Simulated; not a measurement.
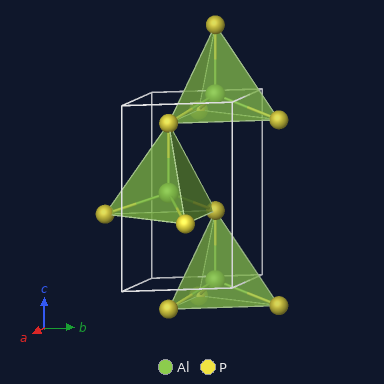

System: AlP, space group P6_3mc (No. 186). The picture shows the cell.

Input of the run:
```
crystal:
  lattice:
    - [3.8611131314, 0.0, 0.0]
    - [-1.9305565657, 3.3438220587, 0.0]
    - [0.0, 0.0, 6.3388723291]
  atoms:
    - { symbol: Al, position: [0.3333333333, 0.6666666667, 8.90837e-05] }
    - { symbol: Al, position: [0.6666666667, 0.3333333333, 0.5000890837] }
    - { symbol: P, position: [0.3333333333, 0.6666666667, 0.3749109163] }
    - { symbol: P, position: [0.6666666667, 0.3333333333, 0.8749109163] }
kpoints:
  mp_grid: { grid: [6, 6, 4] }
hamiltonian:
  xc: pbesol
scf:
  occupations: { method: fixed }
phonons:
  method: dfpt
  dielectric: true
  qpoints: [[0, 0, 0]]
  rigid_motions: translations
```

Command:
```bash
dft run input.yaml --threads 2 --pin off --max-ram 2211MiB --backend cpu --events-out ev --progress --plain --runs-dir out
```

Computed with an electronic-structure code: Born effective charges by linear response at the zone centre, in units of the proton charge, Cartesian axes of the given cell; DFT, PBEsol, plane waves, PAW. Level: PBEsol, no spin polarisation.

- periodic directions: 3
- potentials: PAW
- wave cutoff: 420 eV
- k mesh: 6×6×4

Describe the result: the mean Born effective charge of each atom. The cases: Al 1; Al 2; P 1; P 2.

All are equal in size, 2.23 e, and the charges add up to 0.00 e. Al 1, Al 2, P 1 and P 2 are equally anisotropic; for Al 1: its diagonal components run from 2.18 to 2.35 e.

| atom | mean Born effective charge (e) | Born charge xx (e) | Born charge zz (e) |
| --- | --- | --- | --- |
| Al 1 | 2.23 | 2.176 | 2.349 |
| Al 2 | 2.23 | 2.176 | 2.349 |
| P 1 | −2.23 | −2.176 | −2.349 |
| P 2 | −2.23 | −2.176 | −2.349 |

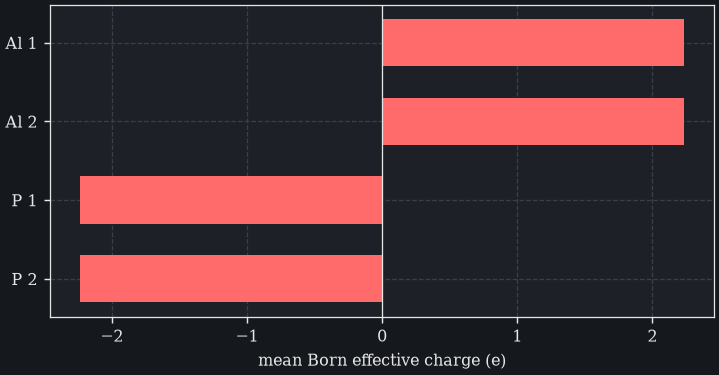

Limits of the calculation: response not fully shown to be converged on the k mesh.

Cost: the PBEsol phonon run behind this took 19 s (wall time) on 2 threads of AMD EPYC 9R45 (Zen 5). The host was shared with other jobs. The program was a development build.
